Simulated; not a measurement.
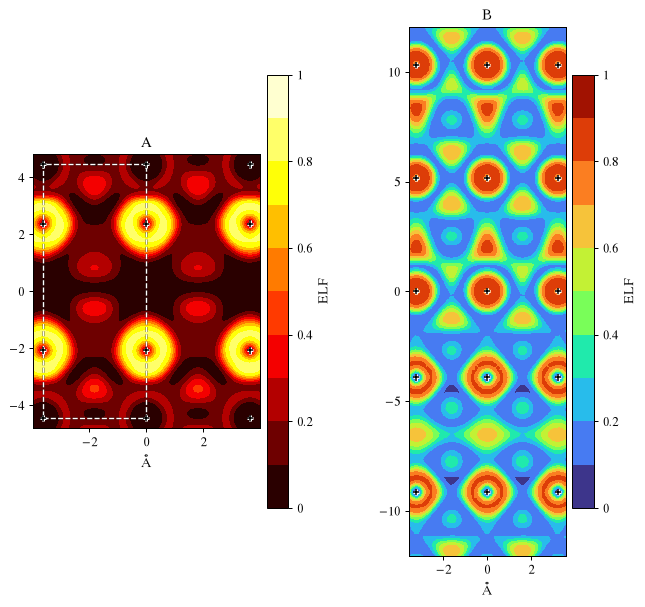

The electron localisation function of 2 systems, each on a plane through atoms (crosses mark nuclei in the plane).

Level of theory: DFT PBE, scalar-relativistic, plane waves, PAW.

System 1: SnO$_{2}$, the (100) plane of the conventional cell. Space group R3m; a structure from a database of computed crystals, not necessarily the ambient phase; changed on purpose from its base cell (all O atoms moved +0.150 Å, as atom 2 towards its neighbour atom 1 (Sn) at 2.227 A); not relaxed (largest force 1.3 eV/Å); computed pressure about 2 GPa in this cell.

System 2: Hf$_{3}$N$_{2}$, the (010) plane of the conventional cell. Space group R-3m; a cell that goes back to a database of computed crystals (as listed there, or changed since), not necessarily the ambient phase.

```
Hf N
1.0
     3.22553    0.00000    0.00000
    -1.61276    2.79339    0.00000
     0.00000    0.00000   23.38694
Hf N
9 6
Direct
  0.66667 0.33333 0.11262
  0.33333 0.66667 0.44595
  0.00000 0.00000 0.77929
  0.00000 0.00000 0.22071
  0.66667 0.33333 0.55405
  0.33333 0.66667 0.88738
  0.00000 0.00000 0.00000
  0.66667 0.33333 0.33333
  0.33333 0.66667 0.66667
  0.33333 0.66667 0.27816
  0.00000 0.00000 0.61149
  0.66667 0.33333 0.94483
  0.33333 0.66667 0.05517
  0.00000 0.00000 0.38851
  0.66667 0.33333 0.72184
```

> Match each panel to its system.

Panel A is system 1, SnO$_{2}$: the plane holds Sn and O. Sn–O (2.08 Å): the ELF peaks at about 0.85 in the valence shell of O, 0.6 Å from its nucleus, and is about 0.25 at the midpoint: no localised pair shows between them. Panel B is system 2, Hf$_{3}$N$_{2}$: the plane holds Hf and N. Hf–Hf (3.23 Å): the ELF is about 0.20 at the midpoint (no shared electron pair shows on this line).

Cost: of two timed runs behind this (PBE single point; inputs of 3 to 5 atoms), the shorter took 25 s of wall time and the longer 2.7 min, on one thread of Intel Xeon Platinum 8259CL (Skylake/Cascade Lake). Launch command: `dft run input.yaml --threads 1 --pin off --max-ram 2560MiB --backend cpu --events-out ev --progress --plain --runs-dir out`. The hosts were shared, and the program was a development build.
